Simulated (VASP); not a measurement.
# A series of single points on TiO2

System: TiO2 (R-3m, 3 atoms in the cell).
Method: Kohn-Sham DFT of a periodic cell, PBE, VASP PAW PBE potentials, recommended, no spin polarisation (VASP 6.6.1).

The 7 runs differ only in the geometry, by an even scaling of the cell at fixed fractional positions. The structure derives from a Materials Project entry.

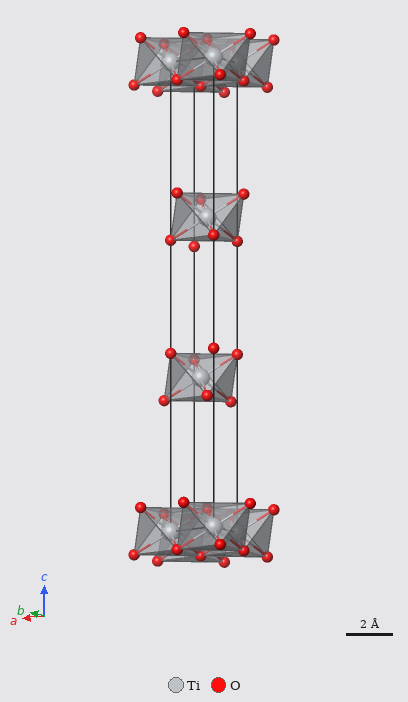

Figure 1. The structure of run 4 (polyhedral view of the cell 3 times as large as that of the calculation, set on its symmetry axes, seen at an oblique angle; polyhedra are completed across the faces of the cell).

### INCAR of run 4
```
PREC = Accurate ; ENCUT = 520
EDIFF = 1E-7 ; ISMEAR = -1
SIGMA = 0.05 ; LREAL = F
LASPH = T ; NELM = 80
ALGO = Normal ; ISIF = 2
LWAVE = F ; LCHARG = T
GGA = PE ; LELF = T
LVHAR = T ; NBANDS = 19
```

### KPOINTS of run 4
```
regular mesh
0
Gamma
  10 10 10
```

### POSCAR of run 4
```
TiO2
1.0
    1.4973312015      0.8644845722      6.9815443949
   -1.4973312015      0.8644845722      6.9815443949
    0.0000000000     -1.7289691445      6.9815443949
Ti O
1 2
Direct
    0.0000000000      0.0000000000      0.0000000000
    0.3795330000      0.3795330000      0.3795330000
    0.6204670000      0.6204670000      0.6204670000
```

Command:
```bash
cat potpaw_PBE.64/Ti_sv/POTCAR potpaw_PBE.64/O/POTCAR > POTCAR
mpirun -np 1 vasp_std > vasp.out
```

Lattice vectors (Å) and fractional positions of run 4:
```
   1.497331    0.864485    6.981544
  -1.497331    0.864485    6.981544
   0.000000   -1.728969    6.981544
Ti  0.000000  0.000000  0.000000
O   0.379533  0.379533  0.379533
O   0.620467  0.620467  0.620467
```

Run 3 has the same physical settings and fractional positions; its lattice vectors (Å) are:
```
   1.487282    0.858682    6.934687
  -1.487282    0.858682    6.934687
   0.000000   -1.717365    6.934687
```

### Results, with one run withheld

```csv
run,volume per atom (Å³),"free energy per atom, from the lowest run given (meV)",pressure (GPa),gap on the mesh (eV)
1,16.990,27.19,8.51,2.86
2,17.351,11.37,5.25,2.80
3,17.713,?,?,?
4,18.074,0.00,−0.32,2.67
5,18.436,3.12,−2.69,2.61
6,18.797,11.33,−4.82,2.55
7,19.159,24.12,−6.75,2.49
```

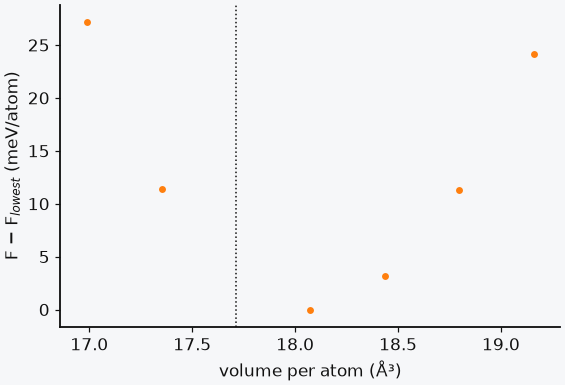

Figure 2. Free energy per atom of the runs given; the dotted line marks run 3.

What should run 3 give?

A cubic polynomial in V^(−2/3) (the Birch–Murnaghan form), fitted to the 6 runs given, misses them by at most 0.01 meV per atom. With x = V^(−2/3) − 0.14502 Å⁻², it reads F = 0.058343 − 473.28 x + 7.5521e+05 x² + 8.7896e+05 x³ (meV per atom). At run 3 it gives 2.53 meV per atom, and the run itself gives 2.54. The slope of the fit gives a pressure −dF/dV of 2.47 GPa there, and the run prints 2.32 GPa. The two needn't agree exactly: the fit is approximate, and the printed stress carries an error of its own. The fit has its minimum at 18.049 Å³ per atom, where V d²F/dV² gives 126 GPa. Cell shape and fractional positions are held, so this is the stiffness under even scaling; the relaxed bulk modulus wasn't computed and can be far lower in a crystal of layers, chains or molecules like this one. The gap on the mesh goes, without turning, from 2.86 eV in run 1 to 2.49 eV in run 7; run 3 has 2.73 eV. These are gaps of this functional on this mesh, which can miss the band edges; they aren't the measured gap.

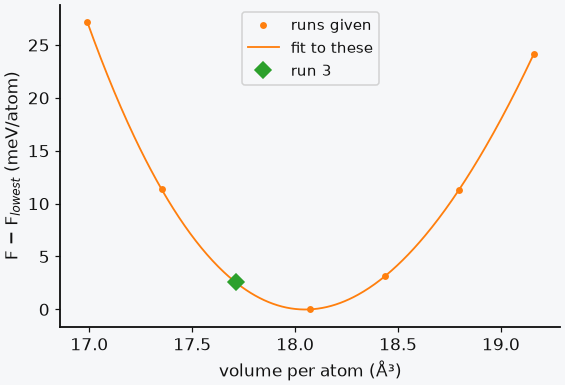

Figure 3. The fit and the withheld run.

### OSZICAR and lines of OUTCAR (run 3)
```
N       E                     dE             d eps       ncg     rms          rms(c)
DAV:   1     0.271119781885E+03    0.27112E+03   -0.12607E+04  4408   0.132E+03
DAV:   2    -0.791891332907E+01   -0.27904E+03   -0.26655E+03  5234   0.382E+02
DAV:   3    -0.334549354177E+02   -0.25536E+02   -0.25272E+02  5101   0.126E+02
DAV:   4    -0.347850540509E+02   -0.13301E+01   -0.13283E+01  6691   0.252E+01
DAV:   5    -0.348050670435E+02   -0.20013E-01   -0.20011E-01  5023   0.308E+00    0.223E+01
DAV:   6    -0.272697047961E+02    0.75354E+01   -0.42740E+01  5312   0.766E+01    0.965E+00
DAV:   7    -0.266795527754E+02    0.59015E+00   -0.11360E+01  4827   0.308E+01    0.715E+00
DAV:   8    -0.264859157696E+02    0.19364E+00   -0.95934E-01  4666   0.114E+01    0.230E+00
DAV:   9    -0.265291127842E+02   -0.43197E-01   -0.27850E-01  5905   0.498E+00    0.198E+00
DAV:  10    -0.264923412063E+02    0.36772E-01   -0.14241E-01  4784   0.402E+00    0.700E-01
DAV:  11    -0.264887090961E+02    0.36321E-02   -0.18052E-02  4977   0.158E+00    0.140E-01
DAV:  12    -0.264887085725E+02    0.52356E-06   -0.12256E-03  5023   0.396E-01    0.882E-02
DAV:  13    -0.264885838889E+02    0.12468E-03   -0.38713E-04  4549   0.157E-01    0.105E-01
DAV:  14    -0.264884583822E+02    0.12551E-03   -0.66162E-04  4716   0.279E-01    0.327E-02
DAV:  15    -0.264884484475E+02    0.99347E-05   -0.69727E-05  5241   0.865E-02    0.828E-03
DAV:  16    -0.264884478769E+02    0.57058E-06   -0.45912E-06  5090   0.180E-02    0.642E-03
DAV:  17    -0.264884475431E+02    0.33380E-06   -0.13041E-06  4834   0.135E-02    0.100E-03
DAV:  18    -0.264884475083E+02    0.34740E-07   -0.38408E-08  2871   0.230E-03
   1 F= -.26488448E+02 E0= -.26488448E+02  d E =-.862610E-11
[... from OUTCAR:]
  free energy    TOTEN  =       -26.48844751 eV
  energy without entropy =      -26.48844751  energy(sigma->0) =      -26.48844751
 E-fermi :   0.2239     XC(G=0):  -7.7730     alpha+bet : -8.1050
  free  energy   TOTEN  =       -26.4884475083 eV
  energy  without entropy=      -26.4884475083  energy(sigma->0) =      -26.48844751
```

Wall-clock times with 3 atoms in the input: PBE equation of state (6 runs), 6.4 to 7.9 min each; PBE single point, 7.6 min. They ran on one MPI rank of AMD EPYC 9R45 (Zen 5). This isn't a like-for-like benchmark. The hosts were shared with other jobs.
